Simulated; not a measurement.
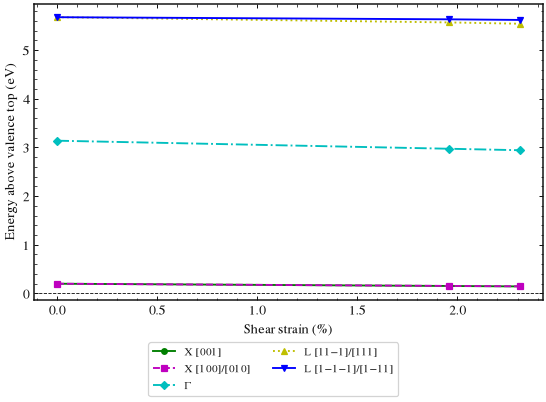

Lowest conduction level at each named k point, counted from the valence-band top at Γ.

System: rocksalt YN, space group Fm-3m (No. 225), 2 atoms in the primitive cell, relaxed with r2SCAN; unstrained, cubic a = 4.896 Å. The cell is sheared in the xy plane (engineering strain); symmetry fixes the atoms. Points keep the names of the unstrained cell; those that the strain makes unlike carry their directions on the cubic axes x, y, z. Computed with an electronic-structure code: PBE, built-in PAW set, no spin polarisation, no spin-orbit coupling, 10×10×10 k mesh, 420 eV cutoff.

**How does the strain split the L points of the conduction band?**

Unstrained, the L points are equivalent. At +2.31 % the lowest conduction level is 5.54 eV at L [11−1]/[111] and 5.62 eV at L [1−1−1]/[1−11] above the valence top, a splitting of 0.08 eV, or 34 meV for each 1 % of strain on average.

The values:
| strain | X [001] (eV) | X [100]/[010] (eV) | Γ (eV) | L [11−1]/[111] (eV) | L [1−1−1]/[1−11] (eV) |
| --- | --- | --- | --- | --- | --- |
| 0 % | 0.20 | 0.20 | 3.14 | 5.67 | 5.67 |
| +1.96 % | 0.15 | 0.15 | 2.97 | 5.57 | 5.63 |
| +2.31 % | 0.14 | 0.15 | 2.94 | 5.54 | 5.62 |

The strain splits the threefold valence top at Γ, and levels count from its highest part. LDA, GGA and most meta-GGA functionals understate gaps. The usual form of YN is rocksalt.

Run times: 3 timed runs behind this (PBE single point; inputs of 2 atoms) needed 0.62 to 4.2 s of wall time each, on 4 threads of various AMD EPYC and Intel Xeon processors. Launch command: `dft run input.yaml --threads 4 --pin off --max-ram 5529MiB --backend cpu --events-out ev --progress --plain --runs-dir out`. The hosts were shared with other jobs. The program was a development build.
